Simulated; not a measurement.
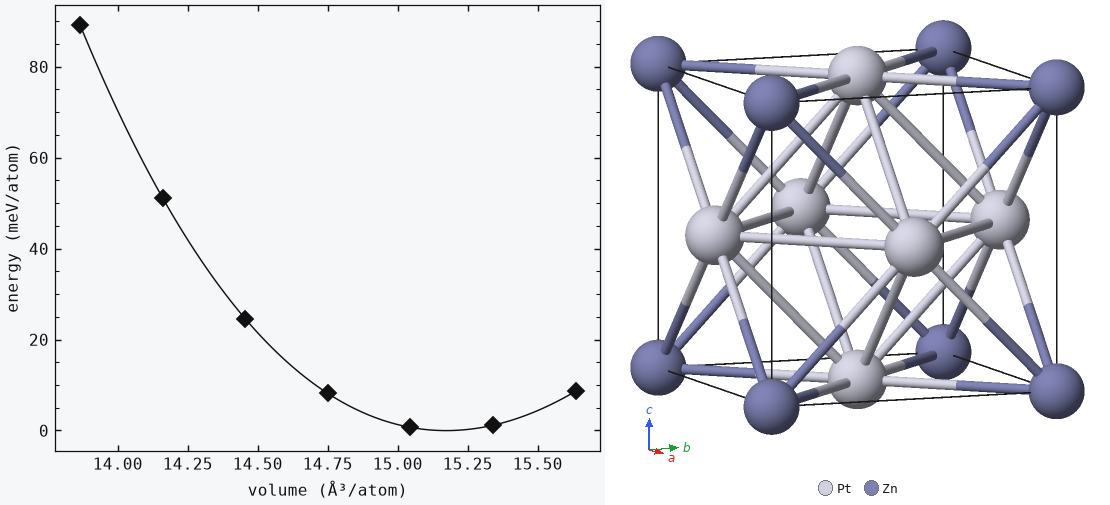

Plotted: energy against volume for ZnPt₃, space group Pm-3m (No. 221). The conventional cell is drawn beside the plot.

Cell as given: a = 3.893 Å, b = 3.893 Å, c = 3.893 Å, α = 90.00°, β = 90.00°, γ = 90.00°; 4 atoms.

Calculation: plane-wave DFT, no spin polarisation; energies at scaled volumes of the given cell, shape and fractions fixed, counted from the fit's minimum, third-order Birch-Murnaghan fit. Level: PBE.

```
       setting        value
        k mesh        7×7×7
   occupations  Fermi–Dirac
smearing width      0.05 eV
    potentials   built-in PAW
   wave cutoff       420 eV
density cutoff      1680 eV
```

This calculation gives: equilibrium volume 15.17 Å³/atom and bulk modulus 210 GPa.

Now Zn is replaced by In on all its sites, which gives InPt₃ in the same structure. What happens?

The equilibrium volume rises from 15.17 to 16.60 Å³/atom (+9.4 %) and the bulk modulus falls from 210 to 197 GPa (−6.2 %).

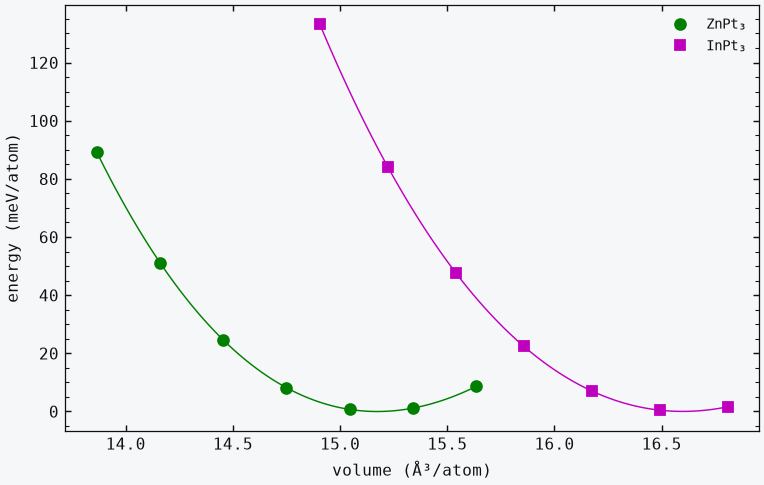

The two results together.

For both, limits of the calculation: spin-orbit coupling left out, heavy elements.

V0 and the bulk modulus come from third-order Birch–Murnaghan fits.

Of two timed runs behind this (PBE equation of state; inputs of 4 atoms), the shorter took 12 s of wall time and the longer 14 s, on 2 threads of Arm Neoverse V1. The hosts were shared with other jobs. The program was a development build.
